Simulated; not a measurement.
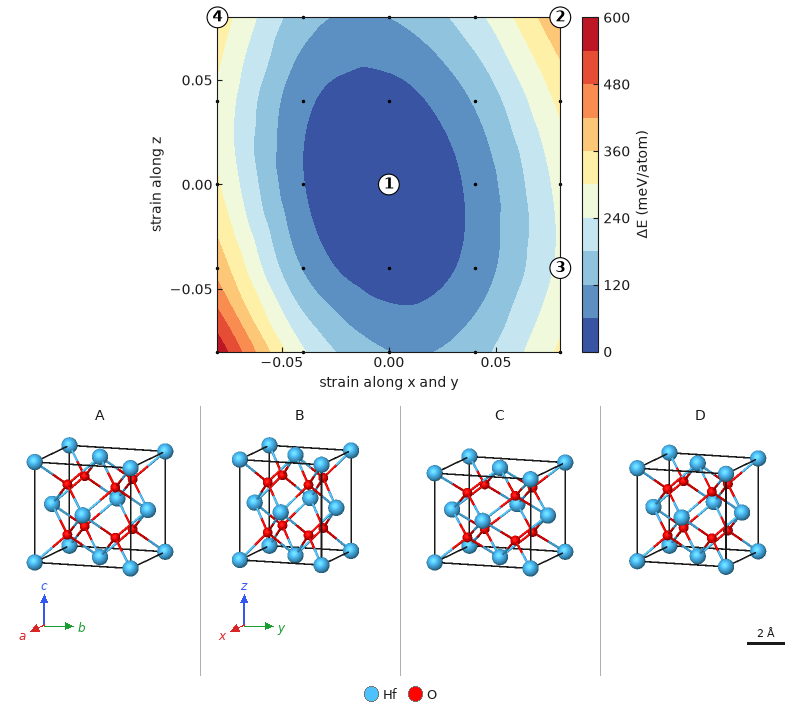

Energy scan for solid HfO₂ (Fm-3m), in which the cell is strained equally along x and y and separately along z, with the atoms kept at their fractional coordinates. x, y and z are the Cartesian axes of the input. The map is interpolated between the computed points (dots). The frames are shuffled; each belongs to one numbered point. Style: ball-and-stick. Shown: the conventional cell (4 times the calculation's cell), slightly off an axis. Lengths and directions refer to the drawn axes.

The calculation used an electronic-structure code, DFT PBE, scalar-relativistic, plane waves, PAW. Settings: plane-wave cutoff 420 eV; k-point mesh 8 × 8 × 8; occupations gaussian; smearing width 0.05 eV; no spin polarisation. Energies (free energies at the smearing named) are counted from the cell as listed in its source, which wasn't relaxed.

### Which frame belongs to which numbered point?

Point 1 is frame D, at (0.000, 0.000) and 0 meV/atom; 2 is frame A, at (0.080, 0.080) and 411 meV/atom; 3 is frame C, at (0.080, −0.040) and 254 meV/atom; 4 is frame B, at (−0.080, 0.080) and 334 meV/atom. In pairs of (strain along x and y; strain along z): the lowest computed point lies at (0.000, 0.000) (0 meV/atom), the highest at (−0.080, −0.080) (581 meV/atom). The valley is tilted: raising the in-plane strain is made harder by raising the strain along z. Over the ranges scanned the energy rises more along the first axis, the in-plane strain. The pressure runs from −35.5 GPa at (0.080, 0.080) to 97.5 GPa at (−0.080, −0.080).

Time and hardware: 25 of the runs behind this (PBE single point; inputs of 3 atoms) took 0.88 to 2.6 s of wall time each (median 1.7 s), on one thread of Intel Xeon Platinum 8259CL (Skylake/Cascade Lake) or Intel Xeon Platinum 8488C (Sapphire Rapids). Launch command: `dft run input.yaml --threads 1 --pin off --max-ram 2560MiB --backend cpu --events-out ev --progress --plain --runs-dir out`. The hosts were shared with other jobs. The program was a development build.
